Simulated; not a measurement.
LaTaO4: several calculations on one system

## 1. Relaxation

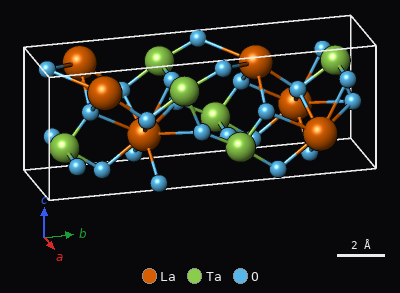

Solid LaTaO4 (built on the LaTaO4-type type), before the relaxation. A ball-and-stick model of the conventional cell (2 times the calculation's cell), seen from a free direction. Lengths and directions refer to the drawn axes.

Case: volume × 0.945.

Theory: DFT PBE, scalar-relativistic, plane waves, PAW.

The input:
```yaml
crystal:
  lattice:
    - [1.9646747805, -7.2574008254, 0.0]
    - [1.9646747805, 7.2574008254, 0.0]
    - [0.0, 0.0, 5.5858160753]
  atoms:
    - { symbol: La, position: [0.8297488447, 0.1702511553, 0.8285136399] }
    - { symbol: La, position: [0.1702511553, 0.8297488447, 0.3285136399] }
    - { symbol: Ta, position: [0.5857867506, 0.4142132494, 0.7810405082] }
    - { symbol: Ta, position: [0.4142132494, 0.5857867506, 0.2810405082] }
    - { symbol: O, position: [0.7005182615, 0.2994817385, 0.5737762106] }
    - { symbol: O, position: [0.2994817385, 0.7005182615, 0.0737762106] }
    - { symbol: O, position: [0.664289542, 0.335710458, 0.0510335542] }
    - { symbol: O, position: [0.335710458, 0.664289542, 0.5510335542] }
    - { symbol: O, position: [0.0860724824, 0.9139275176, 0.7493379731] }
    - { symbol: O, position: [0.9139275176, 0.0860724824, 0.2493379731] }
    - { symbol: O, position: [0.5325036313, 0.4674963687, 0.434298114] }
    - { symbol: O, position: [0.4674963687, 0.5325036313, 0.934298114] }
basis:
  ecutwfc: 420
  ecutrho_ratio: 4
kpoints:
  mp_grid: { grid: [6, 6, 4] }
hamiltonian:
  xc: pbe
scf:
  occupations: { method: gaussian, width: 0.05 }
output:
  forces: true
  stress: true
  eigenvalues: true
relax:
  f_tol: 0.01
  max_steps: 40
  cell: { stress_tol: 0.1, fix: [volume] }
```

Run as
```bash
dft run input.yaml --threads 4 --pin off --max-ram 8192MiB --backend cpu --events-out ev --progress --plain --runs-dir out
```

> What does the optimiser find from here?

After 7 accepted moves (9 points after the start) the energy has fallen by 11.0 meV per cell of the calculation. Largest force component: 0.19 eV/Å at the start, 0.0094 eV/Å at the end. The pressure goes from 8.42 to 7.06 GPa. The line search rejected the trial step at point 7 of the run, counted from 0. The SCF was repeated once at an unchanged geometry on a basis and grid sized afresh for the cell, which shifted the energy by 0.2 meV per cell of the calculation at most. The largest moves relative to the cell, 0.028 Å, are those of La1 and La2. La1 goes along [0 −2 −1]. By element the largest moves are La 0.028 Å, O 0.021 Å, Ta 0.009 Å. The drawn cell changes at constant volume: a 3.929 → 3.943 Å (+0.4 %), b 14.515 → 14.446 Å (−0.5 %), c 5.586 → 5.592 Å (+0.1 %). Near-neighbour distances that change, for instance: La1–O12 2.865 → 2.831 Å, La1–O6 2.435 → 2.452 Å, Ta3–O12 1.919 → 1.930 Å, La1–O7 2.704 → 2.715 Å. The space group stays Cmc2_1 (No. 36). Cost: 98 s on 4 threads of Arm Neoverse V2 (shared host), peak memory 0.74 GiB.

## 2. Relaxation

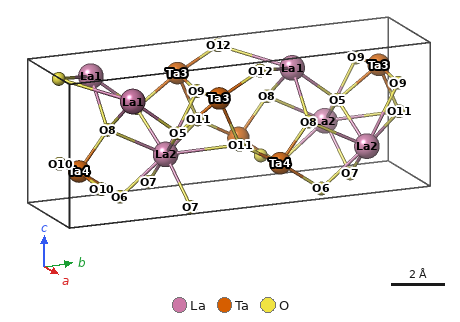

Crystalline LaTaO4 (built on the LaTaO4-type type), before the relaxation. Style: ball-and-stick. Shown: the conventional cell (2 times the calculation's cell), slightly off an axis. Lengths and directions refer to the drawn axes.

Case: volume × 1.020.

Computed with DFT PBE, scalar-relativistic, plane waves, PAW.

Input
```yaml
crystal:
  lattice:
    - [1.9978352538, -7.5405340012, 0.0]
    - [1.9978352538, 7.5405340012, 0.0]
    - [0.0, 0.0, 5.7064366454]
  atoms:
    - { symbol: La, position: [0.8245263226, 0.1754736774, 0.8297735888] }
    - { symbol: La, position: [0.1754736774, 0.8245263226, 0.3297735888] }
    - { symbol: Ta, position: [0.5845755208, 0.4154244792, 0.7811135752] }
    - { symbol: Ta, position: [0.4154244792, 0.5845755208, 0.2811135752] }
    - { symbol: O, position: [0.6983404506, 0.3016595494, 0.5716547241] }
    - { symbol: O, position: [0.3016595494, 0.6983404506, 0.0716547241] }
    - { symbol: O, position: [0.66346101, 0.33653899, 0.0479373374] }
    - { symbol: O, position: [0.33653899, 0.66346101, 0.5479373374] }
    - { symbol: O, position: [0.0884980435, 0.9115019565, 0.7455413391] }
    - { symbol: O, position: [0.9115019565, 0.0884980435, 0.2455413391] }
    - { symbol: O, position: [0.528336053, 0.471663947, 0.4419794353] }
    - { symbol: O, position: [0.471663947, 0.528336053, 0.9419794353] }
basis:
  ecutwfc: 420
  ecutrho_ratio: 4
kpoints:
  mp_grid: { grid: [6, 6, 4] }
hamiltonian:
  xc: pbe
scf:
  occupations: { method: gaussian, width: 0.05 }
output:
  forces: true
  stress: true
  eigenvalues: true
relax:
  f_tol: 0.01
  max_steps: 40
  cell: { stress_tol: 0.1, fix: [volume] }
```

Launched with:
```bash
dft run input.yaml --threads 4 --pin off --max-ram 8192MiB --backend cpu --events-out ev --progress --plain --runs-dir out
```

### Where does the relaxation end?

The largest moves relative to the cell, 0.051 Å, are those of O11 and O12. O11 goes along [0 1 2]. Largest moves by element: O 0.051 Å, La 0.043 Å, Ta 0.007 Å. The drawn cell changes at constant volume: a 3.996 → 3.979 Å (−0.4 %), b 15.081 → 15.183 Å (+0.7 %), c 5.706 → 5.692 Å (−0.2 %). Among the contacts that change: La1–O12 3.054 → 3.127 Å, La1–O7 2.729 → 2.695 Å, La1–O6 2.453 → 2.429 Å, Ta3–O12 1.935 → 1.916 Å. Bond angles that change, for instance: La2–O11–La2 81.7° → 79.0°, Ta3–O11–Ta4 142.0° → 144.6°. The space group stays Cmc2_1 (No. 36). Over 6 accepted moves (7 points after the start) the energy falls by 1.5 meV per atom. Largest force component: 0.21 eV/Å at the start, 0.0073 eV/Å at the end. Pressure: −3.62 GPa at the start and −1.93 GPa at the end. At 1 point the geometry stayed and the basis and grid were re-selected for the new cell (energy shift of less than 0.05 meV per atom at most each time).

History of the run:

| step | E − E(0), meV/atom | largest force component, eV/Å | pressure, GPa | note |
| --- | --- | --- | --- | --- |
| 0 | 0.00 | 0.2100 | -3.62 |  |
| 1 | -0.52 | 0.4180 | -1.94 |  |
| 2 | -1.20 | 0.1368 | -2.29 |  |
| 3 | -1.33 | 0.1209 | -2.30 |  |
| 4 | -1.46 | 0.0259 | -2.10 |  |
| 5 | -1.48 | 0.0131 | -1.96 |  |
| 6 | -1.48 | 0.0072 | -1.93 |  |
| 7 | -1.52 | 0.0073 | -1.93 | same geometry, new basis |

After the run, drawn alike:

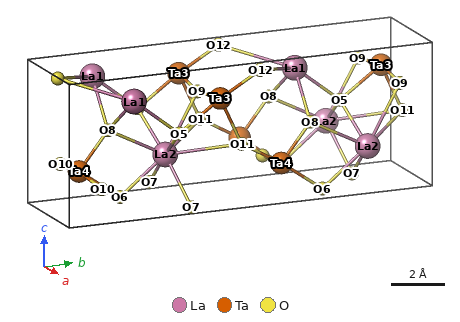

## 3. A change

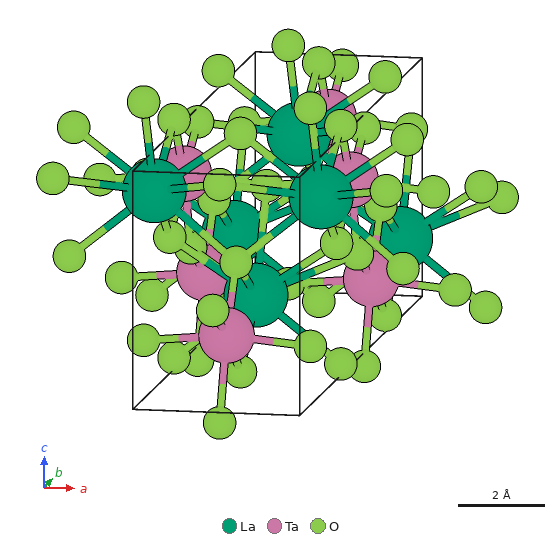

This is crystalline LaTaO$_{4}$ (built on the LaTaO4-type type). The picture is a ball-and-stick view of the conventional cell (2 times the calculation's cell), seen slightly off an axis. Lengths and directions refer to the drawn axes.

Level of theory: DFT PBE, scalar-relativistic, plane waves, PAW. Set-up: plane-wave cutoff 420 eV; k-point mesh 6 × 6 × 4; occupations gaussian; smearing width 0.05 eV; no spin polarisation.

The variant: The cell is strained by +3.0 % along a and none across it (volume +3.0 %), the atoms keeping their fractional coordinates. No relaxation follows.

### Predict the response.

It costs 14.8 meV per atom. Pressure: 0.0 GPa before, −5.3 GPa after. The principal stresses (compression positive) are −2.2 GPa along b, −3.1 GPa along c, −10.7 GPa along a. The largest forces, 0.27 eV/Å, act on 2 Ta atoms of the calculation's cell. Some distances before and after: O–Ta 1.996 → 2.055 Å, La–O 2.437 → 2.485 Å, La–O 2.554 → 2.601 Å, La–O 3.034 → 3.073 Å. The space group stays Cmc2_1 (No. 36).

The changed structure in the same view:

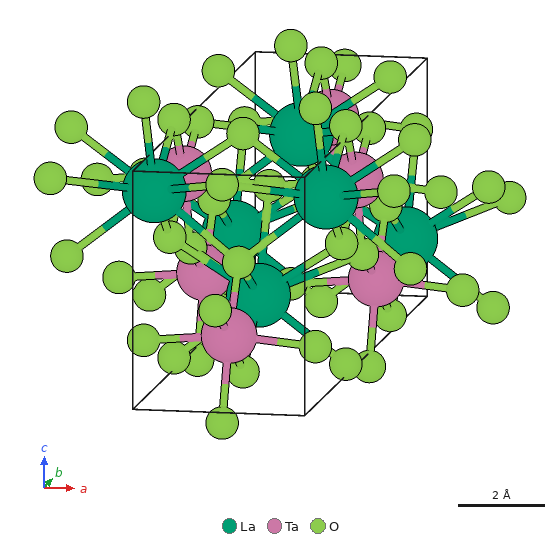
